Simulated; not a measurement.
# EuO: what the fields show

```
Eu O
1.0
     5.14390    0.00000    0.00000
     0.00000    5.14390    0.00000
     0.00000    0.00000    5.14390
Eu O
4 4
Direct
  0.00000 0.00000 0.00000
  0.50000 0.50000 0.00000
  0.50000 0.00000 0.50000
  0.00000 0.50000 0.50000
  0.50000 0.00000 0.00000
  0.00000 0.50000 0.00000
  0.00000 0.00000 0.50000
  0.50000 0.50000 0.50000
```

Space group Fm-3m; spin-polarised.

Method: Kohn-Sham DFT of a periodic cell, PBE0, built-in PAW.

Core electrons are frozen (PAW), and the valence fields are smoothed inside the atomic spheres.

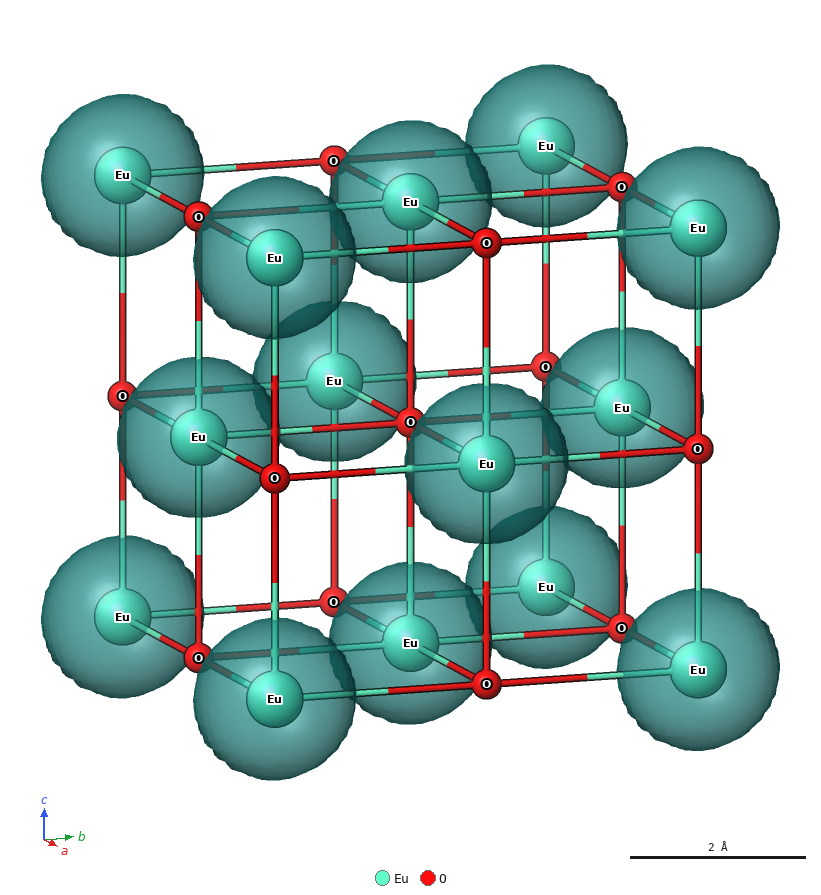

Figure 1. Isosurface of the spin density (up minus down) at +0.2 e/Å³ (teal), seen slightly off an axis. Sticks mark near contacts.

Q: Which atoms carry the moments, and with what signs?

A: The largest spin moments sit on Eu: +6.8 μB (×4) in one cell of 8 atoms, with smaller moments on O (up to −0.07 μB): parallel main moments, as they must be, since the calculation's own cell holds one magnetic site. The cell of the calculation (2 atoms) carries 7.0 μB of net spin moment.

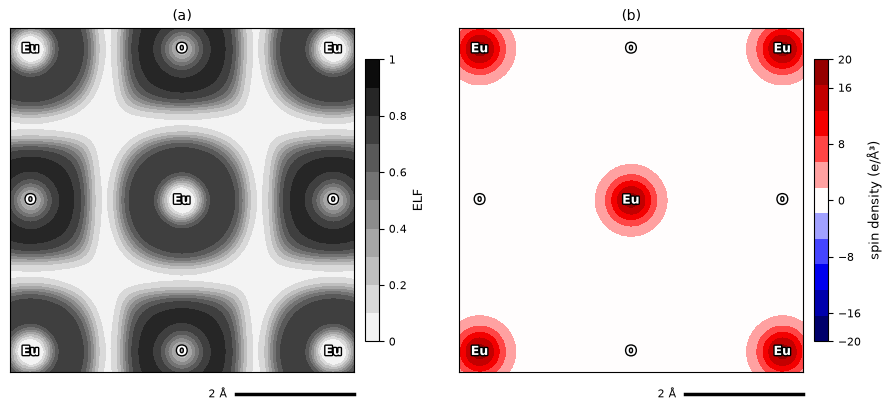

Figure 2. (a) ELF; (b) spin density (up minus down) on the (100) plane of the conventional cell.

Q: What does the map show?

A:
- Atoms in the plane: Eu and O.
- Eu–O (2.57 Å): the ELF is about 0.10 at the midpoint: no shared electron pair shows on this line.
- The features right at Eu lie inside the PAW spheres, where the map follows smoothed inner orbitals and isn't to be read closely.

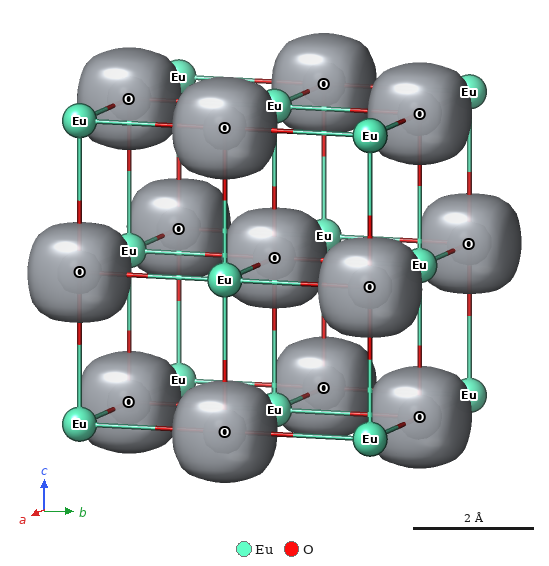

Figure 3. Isosurface of the ELF at 0.7 (grey), seen slightly off an axis. Core shells and regions of very low density are left out. Sticks mark near contacts.

Q: Describe the localisation domains.

A: The ELF exceeds this value in four regions wrapped around O (the valence shell of each), counted in one cell of 8 atoms. Any copies at cell faces, edges or corners count once.

Q: Does the calculation make it a metal, or give it a gap?

A: It is gapped, with a Kohn–Sham gap of 1.3 eV on the k-point mesh (the band edges may lie off the mesh, which would make the gap smaller).

The PBE0 band structure behind this (2 atoms in its input) took 4.3 min of wall time on 2 threads of Arm Neoverse V1, with a peak memory of 0.77 GiB. Launch command: `dft run input.yaml --threads 2 --pin off --max-ram 5632MiB --backend cpu --events-out ev --progress --plain --runs-dir out`. The host was shared, and the program was a development build.
